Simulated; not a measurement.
System: CsCl-type CsI, space group Pm-3m (No. 221), 2 atoms in the cell, relaxed with r2SCAN; cubic a = 4.608 Å. Starting point: PBE, built-in PAW set, no spin polarisation, no spin-orbit coupling, 4×4×4 k mesh, 420 eV cutoff, fixed occupations. Many-body step: G0W0 with empty bands 536, screening cutoff 180 eV and frequency treatment contour deformation.

In PBE the smallest gap over these k points is 3.80 eV, with direct gaps of 3.89 eV at Γ, 4.26 eV at M and 5.44 eV at X.

Q: What does G0W0 give?

A: Over the k points that were corrected, the smallest gap goes from 3.80 eV in PBE (M to Γ) to 5.77 eV in G0W0 (M to Γ), a change of +1.97 eV (+52 %). Counted from the valence top, the lowest empty level moves by +1.97 eV at Γ, +2.04 eV at M and +2.16 eV at X; over the 7 points that were corrected the shifts run from +1.97 to +2.16 eV: a spread of 0.19 eV on a mean of 2.08 eV, so one scissor shift describes this level well. The quasiparticle weight (renormalisation factor) lies between 0.79 and 0.84 for the top filled and first empty levels.

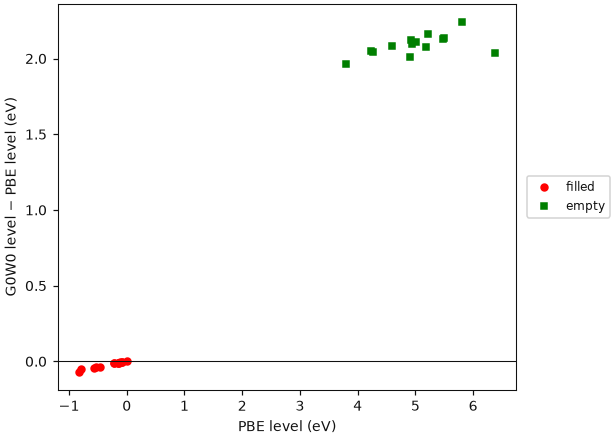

Change of each level from PBE to G0W0 against its PBE energy, both sets counted from their own valence top.

| k point | PBE direct gap (eV) | G0W0 direct gap (eV) |
| --- | --- | --- |
| Γ | 3.89 | 5.86 |
| M | 4.26 | 6.30 |
| X | 5.44 | 7.61 |

Spin-orbit coupling is left out, which matters for Cs and I. Bands, cutoffs and mesh are finite, so these values aren't at the basis limit.

A run of the calculation behind this (2 atoms in its input) needed 10 s (wall time) on one NVIDIA H100 GPU, with 2 threads of AMD EPYC 7R13 (Zen 3). The host was shared with other jobs. The program was a development build.
